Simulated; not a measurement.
# Geometry relaxation, with input and output: W3C3F (part 1 of 3)

- system: W3C3F (slab, 7 atoms in the cell)
- method: DFT PBEsol, scalar-relativistic, plane waves, PAW, no spin polarisation

The structure derives from an entry of the Crystallography Open Database. The input holds or restrains some coordinates. It belongs to a series of runs on one base structure; here: F put at a bridge W-W site.

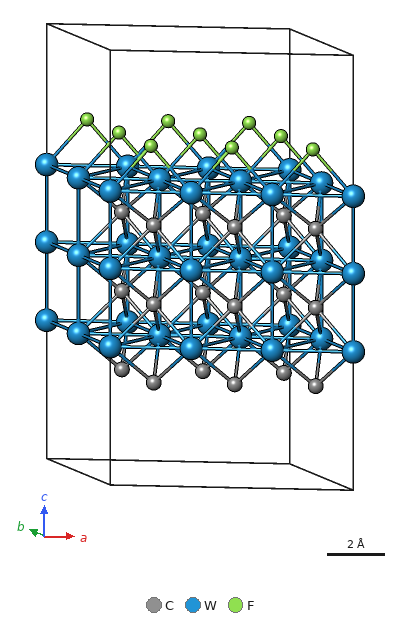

**Figure 1.** The input geometry (ball-and-stick view of the 3 × 2 repeat of the cell, with the vacuum cut short, seen slightly off an axis).

**Input file**
```yaml
crystal:
  lattice:
    - [2.898413665, 0.0, 0.0]
    - [-1.4492068325, 2.5100998646, 0.0]
    - [0.0, 0.0, 26.0690297691]
  atoms:
    - { symbol: C, position: [0.6666666667, 0.3333333333, 0.3260573974] }
    - { symbol: W, position: [0.0, 0.0, 0.3802905609] }
    - { symbol: C, position: [0.6666666667, 0.3333333333, 0.4345237244] }
    - { symbol: W, position: [0.0, 0.0, 0.4885334814] }
    - { symbol: C, position: [0.6666666667, 0.3333333333, 0.5438982412] }
    - { symbol: W, position: [0.0, 0.0, 0.5957336448] }
    - { symbol: F, position: [0.5, 1.0, 0.6594107366] }
basis:
  ecutwfc: 420
kpoints:
  mp_grid: { grid: [12, 12, 1] }
hamiltonian:
  xc: pbesol
scf:
  occupations: { method: gaussian, width: 0.1 }
output:
  forces: true
  eigenvalues: true
  write_density: true
  write_potential: true
  elf: true
  volumetric_format: npy
relax:
  adjacent_minimum: "off"
  f_tol: 0.03
  max_steps: 70
  constraints: [{ sites: [0, 1, 2] }]
efield:
  axis: 3
  dipole_correction: true
  ramp_width: 0.04
```

Run as:
```bash
dft run input.yaml --threads 1 --pin off --max-ram 2560MiB --backend cpu --events-out ev --progress --plain --runs-dir out
```

**Output**
```
Engine: dft, x86_64-unknown-linux-gnu
Pseudopotentials: kind: paw
Pseudopotential: C, paw, valence charge 4, recommended cutoff 420 eV (normal), C.paw
Pseudopotential: W, paw, valence charge 14, recommended cutoff 420 eV (normal), W.paw
Pseudopotential: F, paw, valence charge 7, recommended cutoff 420 eV (normal), F.paw
Functional definition: PBEsol
  exchange = pbesol_x
  correlation = pbesol_c
Crystal: 7 atoms, lattice volume = 189.660 Å³
Basis set: ecut = 420 eV, 3699 PW (Γ), exchange–correlation on 40×40×360 points (8 copies of the dense FFT grid, shifted against one another)
Bands: 38, of which v1, the nominal top of the filled ones, is band 31 counted from 1 (30 counted from 0)
Symmetry: 2 space group operations
Space group: Cm (ITA 8), of the structure as read, at distance tolerance 5.7e-5 Å
k-points: 43 of 144 (time reversal used)
Non-local potential: C, projectors of the file, l = 0: 2, l = 1: 2, l = 2: 1
Non-local potential: W, projectors of the file, l = 0: 3, l = 1: 2, l = 2: 2, l = 3: 1
Non-local potential: F, projectors of the file, l = 0: 2, l = 1: 2, l = 2: 1
PAW form: soft (Blöchl's): semilocal exchange-correlation on the pseudo side does not see the compensation charge
PAW frozen core: C, regenerated for the run's functional, and the local potential with it (the file was generated under x = pbe(κ = 0.804, μ = 0.2195149727645171), c = pbe(β = 0.06672455060314922))
PAW frozen core: W, regenerated for the run's functional, and the local potential with it (the file was generated under x = pbe(κ = 0.804, μ = 0.2195149727645171), c = pbe(β = 0.06672455060314922))
PAW frozen core: F, regenerated for the run's functional, and the local potential with it (the file was generated under x = pbe(κ = 0.804, μ = 0.2195149727645171), c = pbe(β = 0.06672455060314922))
PAW one-centre angular grid: C, 110 points (default); XC on 64 Gauss nodes
PAW one-centre angular grid: W, 590 points (default); XC on 64 Gauss nodes
PAW one-centre angular grid: F, 110 points (default); XC on 64 Gauss nodes
Initial density: superposition of atomic densities (neutral atoms: chi_scale 0, normalization atom), corrected by the library's trained network
Initial wavefunctions: pseudopotential atomic-orbital guess
Functional: x = pbesol(κ = 0.804, μ = 0.12345679012345678), c = pbesol(β = 0.046)
SCF iter   1: F=—  HF=-32306.920006 eV  |F-HF|=—  |Δ(HF+E_count)|=         —  Δρ=1.84e-2  dr2=3.73e0  ethr=1.77e-3  p=0.039 e·Å  D=3.74e-2 V/Å  ΔV_dip=-0.98 eV  dr2_dipole=1.24e0  V_vac-E_F(+/−)=6.20/7.18 eV  ⟨swp⟩=8.4  Hψ=8838  notcnv=0
efield: sawtooth ramp at fractional position 0.9727 (placed from the atoms, in the widest stretch of the axis that holds none; the zero of the levels goes with the place), width 0.0400; the density the first Hamiltonian is built on has a dipole p = 0.039 e·Å; the dipole correction subtracts the counter field D = 3.74e-2 V/Å, which shifts the + side's vacuum level by -0.98 eV against the − side's; the planar-averaged density in the ramp window peaks in size at 3.2e-5 e/Å³
preconditioner: auto → LDOS  [metal: Δε(μ)=0.041 eV  Ē_g=8.833 eV  σ=0.100 eV  W_gap=0.23  n_scr=18 (ndim 8)  ℏωp=16.4 eV  f_vac=0.573  D(μ)=2.33/eV (n_scr^D=12)  β→1.0]
SCF iter   2: F=—  HF=-32306.831728 eV  |F-HF|=—  |Δ(HF+E_count)|=   8.83e-2  Δρ=1.22e-2  dr2=5.34e-1  ethr=1.77e-3  p=-0.025 e·Å  D=-2.37e-2 V/Å  ΔV_dip=0.62 eV  dr2_dipole=1.60e-3  V_vac-E_F(+/−)=6.66/6.04 eV  ⟨swp⟩=2.7  Hψ=2862  notcnv=0  defer=101
SCF iter   3: F=—  HF=-32306.754348 eV  |F-HF|=—  |Δ(HF+E_count)|=   7.74e-2  Δρ=3.39e-3  dr2=1.06e-1  ethr=8.76e-4  p=-0.006 e·Å  D=-5.93e-3 V/Å  ΔV_dip=0.15 eV  dr2_dipole=1.74e-2  V_vac-E_F(+/−)=6.51/6.35 eV  ⟨swp⟩=2.4  Hψ=2516  notcnv=0  defer=101
SCF iter   4: F=—  HF=-32306.746572 eV  |F-HF|=—  |Δ(HF+E_count)|=   7.78e-3  Δρ=1.31e-3  dr2=1.38e-2  ethr=1.73e-4  p=-0.005 e·Å  D=-5.09e-3 V/Å  ΔV_dip=0.13 eV  dr2_dipole=3.72e-3  V_vac-E_F(+/−)=6.49/6.35 eV  ⟨swp⟩=1.5  Hψ=2146  notcnv=0  defer=91
SCF iter   5: F=—  HF=-32306.745645 eV  |F-HF|=—  |Δ(HF+E_count)|=   9.28e-4  Δρ=2.86e-4  dr2=6.19e-4  ethr=2.25e-5  p=-0.009 e·Å  D=-8.41e-3 V/Å  ΔV_dip=0.22 eV  dr2_dipole=1.80e-4  V_vac-E_F(+/−)=6.51/6.29 eV  ⟨swp⟩=2.0  Hψ=2093  notcnv=0  defer=91
SCF iter   6: F=-32306.745705 eV  HF=-32306.745715 eV  |F-HF|=1.05e-5  |Δ(HF+E_count)|=   7.06e-5  Δρ=7.38e-5  dr2=2.01e-5  ethr=3.69e-8  p=-0.009 e·Å  D=-8.22e-3 V/Å  ΔV_dip=0.21 eV  dr2_dipole=6.52e-7  V_vac-E_F(+/−)=6.50/6.28 eV  ⟨swp⟩=24.1  Hψ=21733  notcnv=0
SCF 1 converged in 6 iterations: F = -32306.745705 eV  dr2 = 2.01e-5
  Residual-converged pass: ⟨swp⟩=1.0  Hψ=1807  notcnv=0  max |occ|·‖R‖ = 7.1e-9 eV (tolerance 1.0e-8 eV)  dr2=2.01e-5  dr2_onsite=2.78e-7  max |Δocc| = 1.6e-10
  greatest PAW one-centre occupation: 1.000 electrons in one spin orbital (limit 2), on the W atom at site 1 (counted from 0), in its partial waves of l = 0
relax step   1: F+E_penalty+E_count = -32306.74570480 eV  Δ(F+E_penalty+E_count) = +0.000e0 eV  max|allowed force component| = 1.402e0 eV/Å  Δτ_max = 0.0000 Å  (6 SCF iters, dr2 threshold 2.25e-5 eV, accepted)
Initial density: handed on by an earlier stage of this run
Initial wavefunctions: those handed on with the density
iter 1 solved again at ethr=6.50e-4 eV; its pass at ethr=3.10e-3 eV (dr2=3.97e-1 eV) is discarded
SCF iter   1: F=—  HF=-32306.853644 eV  |F-HF|=—  |Δ(HF+E_count)|=         —  Δρ=6.33e-3  dr2=3.90e-1  ethr=6.50e-4  p=-0.009 e·Å  D=-8.21e-3 V/Å  ΔV_dip=0.21 eV  dr2_dipole=2.02e-1  V_vac-E_F(+/−)=6.42/6.20 eV  ⟨swp⟩=2.0  Hψ=5647  notcnv=0  defer=93
efield: sawtooth ramp at fractional position 0.9727 (handed on by an earlier solve), width 0.0400; the density the first Hamiltonian is built on has a dipole p = -0.009 e·Å; the dipole correction subtracts the counter field D = -8.21e-3 V/Å, which shifts the + side's vacuum level by +0.21 eV against the − side's; the planar-averaged density in the ramp window peaks in size at 2.2e-6 e/Å³
preconditioner: auto → LDOS  [metal: Δε(μ)=0.059 eV  Ē_g=9.077 eV  σ=0.100 eV  W_gap=0.32  n_scr=18 (ndim 8)  ℏωp=16.4 eV  f_vac=0.578  D(μ)=2.82/eV (n_scr^D=12)  β→1.0]
SCF iter   2: F=—  HF=-32306.821616 eV  |F-HF|=—  |Δ(HF+E_count)|=   3.20e-2  Δρ=4.44e-3  dr2=2.42e-2  ethr=6.39e-4  p=0.038 e·Å  D=3.63e-2 V/Å  ΔV_dip=-0.95 eV  dr2_dipole=7.45e-4  V_vac-E_F(+/−)=5.32/6.26 eV  ⟨swp⟩=2.4  Hψ=2565  notcnv=0  defer=93
SCF iter   3: F=—  HF=-32306.817548 eV  |F-HF|=—  |Δ(HF+E_count)|=   4.07e-3  Δρ=1.46e-3  dr2=3.78e-3  ethr=3.96e-5  p=0.027 e·Å  D=2.53e-2 V/Å  ΔV_dip=-0.66 eV  dr2_dipole=3.70e-5  V_vac-E_F(+/−)=5.63/6.29 eV  ⟨swp⟩=3.0  Hψ=3084  notcnv=0  defer=89
SCF iter   4: F=—  HF=-32306.817237 eV  |F-HF|=—  |Δ(HF+E_count)|=   3.11e-4  Δρ=5.64e-4  dr2=8.00e-4  ethr=6.19e-6  p=0.032 e·Å  D=3.01e-2 V/Å  ΔV_dip=-0.78 eV  dr2_dipole=1.02e-5  V_vac-E_F(+/−)=5.50/6.28 eV  ⟨swp⟩=2.9  Hψ=2463  notcnv=0  defer=89
SCF iter   5: F=—  HF=-32306.817363 eV  |F-HF|=—  |Δ(HF+E_count)|=   1.26e-4  Δρ=2.02e-4  dr2=9.78e-5  ethr=1.31e-6  p=0.033 e·Å  D=3.12e-2 V/Å  ΔV_dip=-0.81 eV  dr2_dipole=5.31e-7  V_vac-E_F(+/−)=5.47/6.28 eV  ⟨swp⟩=2.0  Hψ=2127  notcnv=0  defer=89
SCF iter   6: F=-32306.817394 eV  HF=-32306.817396 eV  |F-HF|=1.79e-6  |Δ(HF+E_count)|=   3.30e-5  Δρ=3.04e-5  dr2=3.35e-6  ethr=1.60e-7  p=0.033 e·Å  D=3.13e-2 V/Å  ΔV_dip=-0.82 eV  dr2_dipole=6.47e-8  V_vac-E_F(+/−)=5.46/6.28 eV  ⟨swp⟩=26.0  Hψ=21992  notcnv=0
SCF 2 converged in 6 iterations: F = -32306.817394 eV  dr2 = 3.35e-6
relax step   2: F+E_penalty+E_count = -32306.81739405 eV  Δ(F+E_penalty+E_count) = -7.169e-2 eV  max|allowed force component| = 5.091e-1 eV/Å  Δτ_max = 0.1194 Å  (6 SCF iters, dr2 threshold 1.00e-4 eV, accepted)
SCF iter   1: F=—  HF=-32306.833357 eV  |F-HF|=—  |Δ(HF+E_count)|=         —  Δρ=3.28e-3  dr2=2.29e-2  ethr=1.93e-3  p=0.033 e·Å  D=3.13e-2 V/Å  ΔV_dip=-0.82 eV  dr2_dipole=5.35e-3  V_vac-E_F(+/−)=5.44/6.26 eV  ⟨swp⟩=2.8  Hψ=2889  notcnv=0  defer=91
efield: sawtooth ramp at fractional position 0.9727 (handed on by an earlier solve), width 0.0400; the density the first Hamiltonian is built on has a dipole p = 0.033 e·Å; the dipole correction subtracts the counter field D = 3.13e-2 V/Å, which shifts the + side's vacuum level by -0.82 eV against the − side's; the planar-averaged density in the ramp window peaks in size at 1.3e-6 e/Å³
preconditioner: auto → LDOS  [metal: Δε(μ)=0.032 eV  Ē_g=9.130 eV  σ=0.100 eV  W_gap=0.18  n_scr=18 (ndim 8)  ℏωp=16.4 eV  f_vac=0.578  D(μ)=2.88/eV (n_scr^D=12)  β→1.0]
SCF iter   2: F=—  HF=-32306.830967 eV  |F-HF|=—  |Δ(HF+E_count)|=   2.39e-3  Δρ=6.90e-4  dr2=1.42e-3  ethr=3.75e-5  p=0.029 e·Å  D=2.76e-2 V/Å  ΔV_dip=-0.72 eV  dr2_dipole=2.90e-4  V_vac-E_F(+/−)=5.56/6.28 eV  ⟨swp⟩=2.0  Hψ=2784  notcnv=0  defer=97
SCF iter   3: F=—  HF=-32306.830985 eV  |F-HF|=—  |Δ(HF+E_count)|=   1.75e-5  Δρ=3.34e-4  dr2=2.43e-4  ethr=2.33e-6  p=0.031 e·Å  D=2.92e-2 V/Å  ΔV_dip=-0.76 eV  dr2_dipole=3.78e-6  V_vac-E_F(+/−)=5.52/6.28 eV  ⟨swp⟩=2.1  Hψ=2323  notcnv=0  defer=97
SCF iter   4: F=—  HF=-32306.830973 eV  |F-HF|=—  |Δ(HF+E_count)|=   1.21e-5  Δρ=1.05e-4  dr2=4.92e-5  ethr=3.98e-7  p=0.030 e·Å  D=2.86e-2 V/Å  ΔV_dip=-0.75 eV  dr2_dipole=4.82e-7  V_vac-E_F(+/−)=5.53/6.28 eV  ⟨swp⟩=2.2  Hψ=2330  notcnv=0  defer=97
SCF iter   5: F=-32306.830972 eV  HF=-32306.830973 eV  |F-HF|=1.23e-6  |Δ(HF+E_count)|=   1.17e-7  Δρ=4.88e-5  dr2=5.16e-6  ethr=2.66e-8  p=0.030 e·Å  D=2.85e-2 V/Å  ΔV_dip=-0.74 eV  dr2_dipole=1.77e-9  V_vac-E_F(+/−)=5.54/6.28 eV  ⟨swp⟩=24.0  Hψ=20750  notcnv=0
SCF 3 converged in 5 iterations: F = -32306.830972 eV  dr2 = 5.16e-6
relax step   3: F+E_penalty+E_count = -32306.83097177 eV  Δ(F+E_penalty+E_count) = -1.358e-2 eV  max|allowed force component| = 1.390e-1 eV/Å  Δτ_max = 0.0658 Å  (5 SCF iters, dr2 threshold 1.62e-5 eV, accepted)
iter 1 solved again at ethr=1.56e-3 eV; its pass at ethr=3.10e-3 eV (dr2=9.54e-1 eV) is discarded
SCF iter   1: F=—  HF=-32306.877969 eV  |F-HF|=—  |Δ(HF+E_count)|=         —  Δρ=9.74e-3  dr2=9.20e-1  ethr=1.56e-3  p=0.030 e·Å  D=2.85e-2 V/Å  ΔV_dip=-0.74 eV  dr2_dipole=3.90e-1  V_vac-E_F(+/−)=5.41/6.15 eV  ⟨swp⟩=1.7  Hψ=5763  notcnv=0  defer=81
efield: sawtooth ramp at fractional position 0.9727 (handed on by an earlier solve), width 0.0400; the density the first Hamiltonian is built on has a dipole p = 0.030 e·Å; the dipole correction subtracts the counter field D = 2.85e-2 V/Å, which shifts the + side's vacuum level by -0.74 eV against the − side's; the planar-averaged density in the ramp window peaks in size at 1.1e-6 e/Å³
preconditioner: auto → LDOS  [metal: Δε(μ)=0.014 eV  Ē_g=9.139 eV  σ=0.100 eV  W_gap=0.08  n_scr=18 (ndim 8)  ℏωp=16.4 eV  f_vac=0.578  D(μ)=3.30/eV (n_scr^D=14)  β→1.0]
SCF iter   2: F=—  HF=-32306.858021 eV  |F-HF|=—  |Δ(HF+E_count)|=   1.99e-2  Δρ=1.86e-3  dr2=1.24e-2  ethr=1.51e-3  p=0.037 e·Å  D=3.57e-2 V/Å  ΔV_dip=-0.93 eV  dr2_dipole=5.06e-3  V_vac-E_F(+/−)=5.32/6.25 eV  ⟨swp⟩=1.8  Hψ=1836  notcnv=0  defer=81
SCF iter   3: F=—  HF=-32306.854136 eV  |F-HF|=—  |Δ(HF+E_count)|=   3.89e-3  Δρ=9.32e-4  dr2=3.22e-3  ethr=2.03e-5  p=0.040 e·Å  D=3.84e-2 V/Å  ΔV_dip=-1.00 eV  dr2_dipole=9.03e-4  V_vac-E_F(+/−)=5.27/6.27 eV  ⟨swp⟩=3.0  Hψ=2818  notcnv=0  defer=82
SCF iter   4: F=—  HF=-32306.853720 eV  |F-HF|=—  |Δ(HF+E_count)|=   4.16e-4  Δρ=1.82e-4  dr2=1.19e-4  ethr=5.28e-6  p=0.040 e·Å  D=3.86e-2 V/Å  ΔV_dip=-1.01 eV  dr2_dipole=3.53e-5  V_vac-E_F(+/−)=5.26/6.27 eV  ⟨swp⟩=2.0  Hψ=1927  notcnv=0  defer=82
SCF iter   5: F=—  HF=-32306.853873 eV  |F-HF|=—  |Δ(HF+E_count)|=   1.54e-4  Δρ=1.08e-4  dr2=3.15e-5  ethr=1.95e-7  p=0.041 e·Å  D=3.91e-2 V/Å  ΔV_dip=-1.02 eV  dr2_dipole=3.17e-8  V_vac-E_F(+/−)=5.25/6.27 eV  ⟨swp⟩=2.5  Hψ=2669  notcnv=0  defer=83
SCF iter   6: F=—  HF=-32306.853882 eV  |F-HF|=—  |Δ(HF+E_count)|=   8.79e-6  Δρ=4.65e-5  dr2=1.43e-5  ethr=5.16e-8  p=0.041 e·Å  D=3.93e-2 V/Å  ΔV_dip=-1.02 eV  dr2_dipole=1.74e-7  V_vac-E_F(+/−)=5.25/6.27 eV  ⟨swp⟩=2.3  Hψ=2399  notcnv=0  defer=83
SCF iter   7: F=-32306.853888 eV  HF=-32306.853888 eV  |F-HF|=5.74e-7  |Δ(HF+E_count)|=   5.68e-6  Δρ=2.14e-5  dr2=1.08e-6  ethr=2.36e-9  p=0.041 e·Å  D=3.94e-2 V/Å  ΔV_dip=-1.03 eV  dr2_dipole=3.02e-8  V_vac-E_F(+/−)=5.24/6.27 eV  ⟨swp⟩=22.5  Hψ=18862  notcnv=0
SCF 4 converged in 7 iterations: F = -32306.853888 eV  dr2 = 1.08e-6
```

Time and hardware: the PBEsol relaxation behind this (7 atoms in its input) took 3.1 min (wall time) on one thread of AMD EPYC 7R43 (Zen 3), with a peak memory of 0.58 GiB. The host was shared, so the time is rough. The program was a development build.
